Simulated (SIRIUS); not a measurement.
# Mg (Fm-3m) in SIRIUS: further runs

The runs below take Mg through single point, with LDA, rPW86PBE+D3, revPBE+D3(BJ), OPBE+D4.

Program: SIRIUS 7.12.0. These are calculated values, not measurements. Logs are shortened: lines on timing, memory, paths and dates and some standing lists are left out, and cuts for length are marked. The log counts tension as positive stress, the text compression.

### 1 The structure

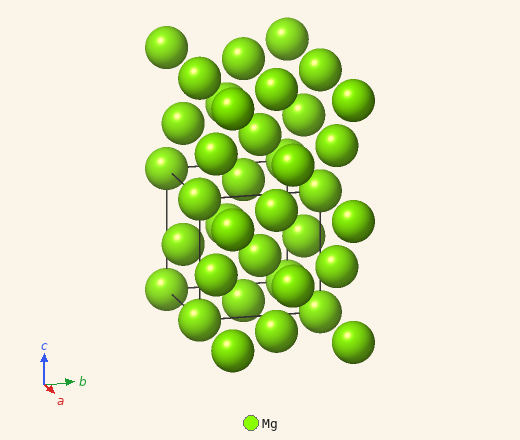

The structure, seen slightly off an axis (magnesium green).

This isn't the form of Mg at room conditions, which is hcp.

### 2 Single point, LDA, collinear spin, ferromagnetic start

Contents of run.py:

```python
import json, subprocess
import numpy as np
from ase import Atoms
from ase.io import read
from ase.calculators.calculator import Calculator, all_changes
from ase.units import Bohr, Hartree, GPa

class Sirius(Calculator):
    """Writes sirius.json, runs sirius.scf and reads out.json."""
    implemented_properties = ["energy", "free_energy", "forces", "stress", "magmom"]

    def __init__(self, config, files):
        super().__init__()
        self.config, self.files, self.calls = config, files, 0

    def calculate(self, atoms=None, properties=["energy"], system_changes=all_changes):
        super().calculate(atoms, properties, system_changes)
        symbols = atoms.get_chemical_symbols()
        types = list(dict.fromkeys(symbols))
        order = [i for t in types for i, s in enumerate(symbols) if s == t]
        frac = atoms.get_scaled_positions(wrap=False)
        m = atoms.get_initial_magnetic_moments()
        m = m if m.ndim == 2 else np.c_[0 * m, 0 * m, m]
        spin = self.config["parameters"]["num_mag_dims"] > 0
        rows = {t: [list(frac[i]) + (list(m[i]) if spin else []) for i in order if symbols[i] == t] for t in types}
        cell = {"lattice_vectors": (atoms.cell[:] / Bohr).tolist(), "atom_types": types, "atom_files": self.files, "atoms": rows}
        json.dump({**self.config, "unit_cell": cell}, open("sirius.json", "w"), indent=1)
        self.calls += 1
        with open(f"sirius_{self.calls:03d}.out", "w") as log:
            subprocess.run(["sirius.scf", "--input=sirius.json", "--output=out.json"], stdout=log, stderr=subprocess.STDOUT, check=True)
        gs = json.load(open("out.json"))["ground_state"]
        if not gs["converged"]:
            raise RuntimeError("SCF did not converge")
        self.results = {"energy": gs["energy"]["free"] * Hartree, "free_energy": gs["energy"]["free"] * Hartree}
        if "forces" in gs:
            f = np.zeros((len(atoms), 3))
            f[order] = np.array(gs["forces"]) * Hartree / Bohr
            self.results["forces"] = f
        if "stress" in gs:
            s = np.array(gs["stress"]) * Hartree / Bohr**3
            self.results["stress"] = s.flat[[0, 4, 8, 5, 2, 1]]
        if spin:
            self.results["magmom"] = gs["magnetisation"]["total"][2]

atoms = read("Mg.cif")
atoms.set_initial_magnetic_moments([0.5])
config = {
    "control": {
        "processing_unit": 'cpu',
        "verbosity": 2,
        "num_bands_to_print": 11,
        "print_forces": True,
        "print_stress": True,
    },
    "parameters": {
        "electronic_structure_method": 'pseudopotential',
        "xc_functionals": ['XC_LDA_X', 'XC_LDA_C_PW'],
        "gk_cutoff": 9.2,
        "pw_cutoff": 18.4,
        "ngridk": [10, 10, 10],
        "shiftk": [0, 0, 0],
        "smearing": 'fermi_dirac',
        "smearing_width": 0.0018374661,
        "num_bands": 11,
        "num_mag_dims": 1,
        "num_dft_iter": 100,
        "energy_tol": 1e-08,
        "density_tol": 1e-06,
        "fixed_mag": 1.0,
    },
    "iterative_solver": {
        "type": 'davidson',
        "min_tolerance": 1e-10,
    },
    "mixer": {
        "type": 'anderson',
        "beta": 0.5,
        "max_history": 8,
    },
    "settings": {
        "tol_ne": 1e-10,
        "smooth_initial_mag": True,
    },
}
dft = Sirius(config, {'Mg': 'Mg.upf'})
atoms.calc = dft
results = {"symbols": atoms.get_chemical_symbols(), "cell": atoms.cell[:].tolist(), "frac": atoms.get_scaled_positions(wrap=False).tolist(), "steps": []}

def note():
    results["steps"].append({"energy": atoms.get_potential_energy(), "cell": atoms.cell[:].tolist(), "positions": atoms.positions.tolist(),
                             "forces": atoms.get_forces().tolist(), "stress": atoms.get_stress().tolist()})
    json.dump(results, open("results.json", "w"))

note()
print("free energy (eV):", round(atoms.get_potential_energy(), 6))
print("forces (eV/A):\n", atoms.get_forces().round(5))
print("stress (GPa, Voigt, tension positive):", (atoms.get_stress() / GPa).round(4))
json.dump(results, open("results.json", "w"))
```

Contents of Mg.cif:

```cif
data_Mg
_cell_length_a 3.17385727
_cell_length_b 3.17385727
_cell_length_c 3.17385727
_cell_angle_alpha 60.00000000
_cell_angle_beta 60.00000000
_cell_angle_gamma 60.00000000
_space_group_name_H-M_alt 'P1'
_space_group_name_Hall 'P 1'
_space_group_IT_number 1
loop_
_space_group_symop_operation_xyz
'x,y,z'
loop_
_atom_site_label
_atom_site_type_symbol
_atom_site_symmetry_multiplicity
_atom_site_Wyckoff_symbol
_atom_site_fract_x
_atom_site_fract_y
_atom_site_fract_z
_atom_site_occupancy
Mg1 Mg 1 a 0.0000000000 0.0000000000 0.0000000000 1
```

Potentials or basis: PseudoDojo 0.4.1 LDA stringent (scalar relativistic).

Launch:

```bash
$ OMP_NUM_THREADS=1 python run.py
```

Output:

```text
free energy (eV): -1612.233612
forces (eV/A):
 [[0. 0. 0.]]
stress (GPa, Voigt, tension positive): [-2.5603 -2.5603 -2.5603  0.     -0.     -0.    ]
```

sirius_001.out:

```text
[info] SIRIUS version : 7.12.0
[info] number of MPI ranks           : 1
[info] MPI grid                      : 1 1
[info] maximum number of OMP threads : 1
[fft] FFT context for density and potential
[fft] =====================================
[fft]   comm size                             : 1
[fft]   plane wave cutoff                     : 18.4
[fft]   grid size                             : 40 40 40   total : 64000
[fft]   grid limits                           : -19 20   -19 20   -19 20
[fft]   number of G-vectors within the cutoff : 8073
[fft]   local number of G-vectors             : 8073
[fft]   number of G-shells                    : 465
[fft] FFT context for coarse grid
[fft] =====================================
[fft]   comm size                             : 1
[fft]   plane wave cutoff                     : 18.4
[fft]   grid size                             : 40 40 40   total : 64000
[fft]   grid limits                           : -19 20   -19 20   -19 20
[fft]   number of G-vectors within the cutoff : 8073
[fft]   local number of G-vectors             : 8073
[fft]   number of G-shells                    : 465
[unit cell] lattice vectors
[unit cell]   a1 :       5.9977210028      0.0000000000      0.0000000000
[unit cell]   a2 :       2.9988605014      5.1941787532      0.0000000000
[unit cell]   a3 :       2.9988605014      1.7313929177      4.8971186921
[unit cell] reciprocal lattice vectors
[unit cell]   b1 :       1.0475954624     -0.6048295222     -0.4276790566
[unit cell]   b2 :       0.0000000000      1.2096590444     -0.4276790566
[unit cell]   b3 :       0.0000000000      0.0000000000      1.2830371698
[unit cell] unit cell volume :       152.56108944 [a.u.^3]
[unit cell] 1/sqrt(omega)    :         0.08096142
[unit cell] MT volume        :         0.00000000 ( 0.00%)
[unit cell] IT volume        :       152.56108944 (100.00%)
[unit cell] number of atom types : 1
[unit cell] type id : 0 symbol : Mg mt_radius :  15.090000 num_atoms : 1
[unit cell] total number of atoms : 1
[unit cell] number of symmetry classes : 1
[unit cell] number of PAW atoms : 0
[unit cell] atom id  type id  class id             position                      vector_field
[unit cell] ------------------------------------------------------------------------------------------
[unit cell]      0        0        0      0.00000   0.00000   0.00000      0.00000   0.00000   0.50000
[unit cell] atom id         position (Cartesian, a.u.)
[unit cell] ---------------------------------------------
[unit cell]      0       0.000000    0.000000    0.000000
[unit cell] class id : 0 atom id : 0
[unit cell] minimum bond length:     5.997721
[unit cell] total number of pseudo wave-functions: 5
[sym] space group number   : 225
[sym] international symbol : Fm-3m
[sym] Hall symbol          : -F 4 2 3
[sym] space group transformation matrix :
[sym]   0.5000  0.5000  0.0000
[sym]   0.0000  0.5000  0.5000
[sym]   0.5000  0.0000  0.5000
[sym] space group origin shift :
[sym]   0.0000  0.0000  0.0000
[sym] number of space group operations  : 48
[sym] number of magnetic group operations : 48
[... 280 lines left out ...]
[find] atom                moment                |moment|
[find] --------------------------------------------------------------------------------
[find]    0 [  0.00000,   0.00000,   0.19872]    0.198718
[find] total charge          : 10.000000
[find] total moment          : [  0.00000,   0.00000,   1.00000], magnitude : 1.000000
[... 7 lines left out ...]
[find] one-electron contribution      :     -46.06677066 (Ha),     -92.13354132 (Ry)
[find] hartree contribution           :      21.53454419
[find] xc contribution                :      -7.68926282
[find] ewald contribution             :     -27.02682454
[find] PAW contribution               :       0.00000000
[find] smearing (-TS)                 :      -0.00018286
[find] SCF correction                 :       0.00000378
[find] Total energy                   :     -59.24831004 (Ha),    -118.49662009 (Ry)
[find] Free energy (E-TS)             :     -59.24849291 (Ha),    -118.49698581 (Ry)
[find] band gap (eV)                  :       0.00000000
[find] Efermi_up                      :       0.26446583
[find] Efermi_dn                      :       0.13330533
[find] iteration : 9, RMS (target) : 8.2463e-07 (1.0000e-06) , energy difference (target) : -7.3719e-11 (1.0000e-08)
[find] bands are converged : true
[find] iterative solver converged : false
[find] converged after 10 SCF iterations!
[find] Charges and magnetic moments
[find] --------------------------------------------------------------------------------
[find] atom                moment                |moment|
[find] --------------------------------------------------------------------------------
[find]    0 [  0.00000,   0.00000,   0.19872]    0.198718
[find] total charge          : 10.000000
[find] total moment          : [  0.00000,   0.00000,   1.00000], magnitude : 1.000000
[find] Energy
[find] --------------------------------------------------------------------------------
[find] valence_eval_sum               :     -13.10928633
[find] <rho|V^{XC}>                   :     -10.08745307
[find] <rho|E^{XC}>                   :      -7.68926282
[find] <mag|B^{XC}>                   :      -0.02415098
[find] <rho|V^{H}>                    :      43.06908838
[find] one-electron contribution      :     -46.06677066 (Ha),     -92.13354132 (Ry)
[find] hartree contribution           :      21.53454419
[find] xc contribution                :      -7.68926282
[find] ewald contribution             :     -27.02682454
[find] PAW contribution               :       0.00000000
[find] smearing (-TS)                 :      -0.00018286
[find] SCF correction                 :       0.00000378
[find] Total energy                   :     -59.24831004 (Ha),    -118.49662009 (Ry)
[find] Free energy (E-TS)             :     -59.24849291 (Ha),    -118.49698581 (Ry)
[find] band gap (eV)                  :       0.00000000
[find] Efermi_up                      :       0.26446583
[find] Efermi_dn                      :       0.13330533
[ground_state] === stress tensor components [kbar] ===
[ground_state] === stress_kin ===
[ground_state] -43491.988712    0.000000    0.000000
[ground_state]     0.000000-43491.988712    0.000000
[ground_state]     0.000000    0.000000-43491.988712
[ground_state] === stress_har ===
[ground_state] -13842.937349    0.000000    0.000000
[ground_state]     0.000000-13842.937349    0.000000
[ground_state]     0.000000    0.000000-13842.937349
[ground_state] === stress_ewald ===
[ground_state] 17373.510927   -0.000000   -0.000000
[ground_state]    -0.00000017373.510927   -0.000000
[ground_state]    -0.000000   -0.00000017373.510927
[ground_state] === stress_vloc ===
[ground_state] 12103.316387   -0.000000   -0.000000
[ground_state]    -0.00000012103.316387   -0.000000
[ground_state]    -0.000000   -0.00000012103.316387
[ground_state] === stress_xc ===
[ground_state]  4671.422470   -0.000000   -0.000000
[ground_state]    -0.000000 4671.422470   -0.000000
[ground_state]    -0.000000   -0.000000 4671.422470
[ground_state] === stress_nonloc ===
[ground_state] 23161.072986   -0.000000   -0.000000
[ground_state]    -0.00000023161.072986   -0.000000
[ground_state]    -0.000000   -0.00000023161.072986
[ground_state] === stress_us_nl ===
[ground_state] 23161.072986   -0.000000   -0.000000
[ground_state]    -0.00000023161.072986   -0.000000
[ground_state]    -0.000000   -0.00000023161.072986
[ground_state] === stress_total ===
[ground_state]   -25.603291   -0.000000   -0.000000
[ground_state]    -0.000000  -25.603291    0.000000
[ground_state]    -0.000000    0.000000  -25.603291
[ground_state] ==== total Forces in Ha/bohr =====
[ground_state] atom:    0, force:       0.0000000      0.0000000      0.0000000
[ground_state] ==== ultrasoft contribution from Qij =====
[ground_state] atom:    0, force:       0.0000000      0.0000000      0.0000000
[ground_state] ==== non-local contribution from Beta-projector =====
[ground_state] atom:    0, force:       0.0000000      0.0000000      0.0000000
[ground_state] ==== contribution from local potential =====
[ground_state] atom:    0, force:       0.0000000      0.0000000      0.0000000
[ground_state] ==== contribution from core density =====
[ground_state] atom:    0, force:       0.0000000      0.0000000      0.0000000
[ground_state] ==== Ewald forces from ions =====
[ground_state] atom:    0, force:       0.0000000      0.0000000      0.0000000
[~DFT_ground_state] local op. applied: 24970
[~DFT_ground_state] evp. work count: 9376.09
[~DFT_ground_state] number of iterative solver steps: 2196
```

Wall time 27 s (1 thread of Intel Xeon Platinum 8375C at 2.90GHz (Ice Lake), shared host); peak memory 0.2 GiB.

What came out:

```yaml
Free_energy: -1612.2336 eV
Pressure: 2.6 GPa
Net_moment: 1.00 μB per cell
Absolute_moment: 1.00 μB per cell
```

Caveat: the total moment is fixed, so each spin has its own Fermi level.

[end of part 1 of 3]
